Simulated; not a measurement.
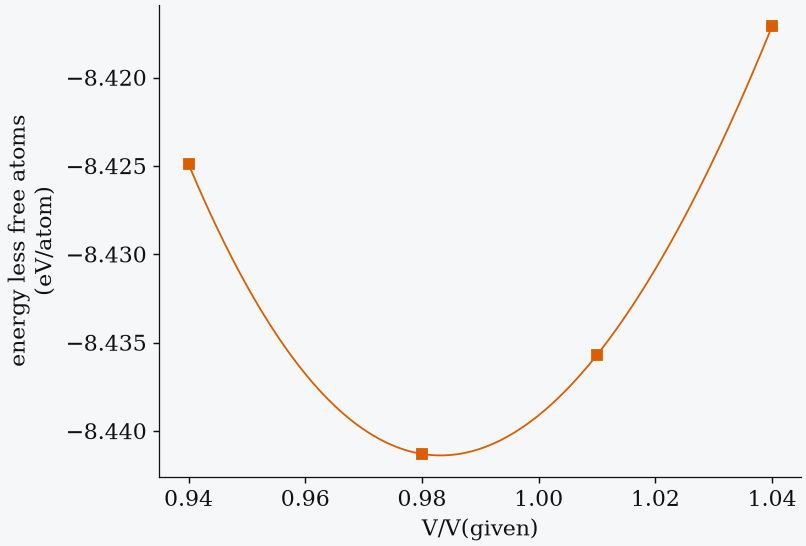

The picture above shows the energy less free atoms against V/V(given).

Method: periodic Kohn-Sham DFT of a crystal at fixed atoms, scaled to the stated factor times the given cell; pressure positive in compression, energy less spherical unpolarised free atoms. Level: PBEsol.

For which of these solids was it computed?
A. Be, P4_2/mnm (No. 136), 8.0 Å³/atom
B. HfB₂, P6/mmm (No. 191), 9.9 Å³/atom
C. CuI, P6_3mc (No. 186), 28.5 Å³/atom

Answer. B, HfB₂: energy less free atoms from −8.4413 eV/atom to −8.4171 eV/atom. The others give: CuI, energy less free atoms from −3.1443 eV/atom to −3.0947 eV/atom; Be, energy less free atoms from −3.9264 eV/atom to −3.9186 eV/atom.

For Be, limits of the calculation: the atomic fractions, and in a volume scan the shape, are frozen while scaling, which makes layered, chain and framework solids too stiff.

For CuI, limits of the calculation: no spin-orbit coupling on heavy atoms; the volumes run don't bracket the minimum of the energy, so any equilibrium value is extrapolated; the atomic fractions, and in a volume scan the shape, are frozen while scaling, which makes layered, chain and framework solids too stiff.

For HfB₂, limits of the calculation: no spin-orbit coupling on heavy atoms; the atomic fractions, and in a volume scan the shape, are frozen while scaling, which makes layered, chain and framework solids too stiff.

Run times: 12 timed runs behind this (inputs of 3 to 4 atoms) needed 5.8 s to 4 min of wall time each (median 19 s), on one thread of various Arm Neoverse and Intel Xeon processors. Launch command: `dft run input.yaml --threads 1 --pin off --max-ram 6144MiB --backend cpu --events-out ev --progress --plain --runs-dir out`. The hosts were shared, so the times are rough. The program was a development build.
